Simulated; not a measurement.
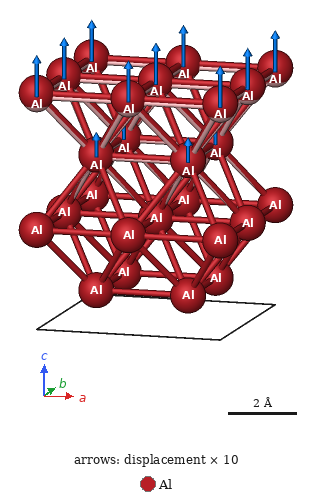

A constrained relaxation of a slab of composition Al (cut from the Fm-3m phase). The starting structure is drawn faded, the final one solid; blue arrows show the displacements, 10 times their true length.

The picture is a ball-and-stick view of the 2 × 2 repeat of the cell, outlined in the plane, without the vacuum, seen slightly off an axis.

Case: clean slab, lower half held. The slab is the (1 0 0) face of Al. 2 atoms are held fixed.

These are results of an electronic-structure code, DFT PBEsol, scalar-relativistic, plane waves, PAW, not measurements. Settings: plane-wave cutoff 420 eV; k-point mesh 10 × 10 × 1; occupations gaussian; smearing width 0.1 eV; no spin polarisation; dipole correction; atoms relaxed in a fixed cell; force threshold 0.03 eV/Å; at most 70 steps.

**What happened in the run?**

The largest move is that of an Al atom, 0.13 Å along the normal (+c). The lattice vectors keep their values. Among the contacts that change: Al–Al 2.839 → 2.895 Å. Over 2 geometry steps the energy falls by 17.4 meV per cell of the calculation. The largest force component left free by the constraints goes from 0.2 to 0.0094 eV/Å.

A run of the PBEsol relaxation behind this (4 atoms in its input) took 26 s of wall time on one thread of AMD EPYC 7R43 (Zen 3), with a peak memory of 0.41 GiB. The command was `dft run input.yaml --threads 1 --pin off --max-ram 2560MiB --backend cpu --events-out ev --progress --plain --runs-dir out`. The host was shared, so the time is rough. The program was a development build.
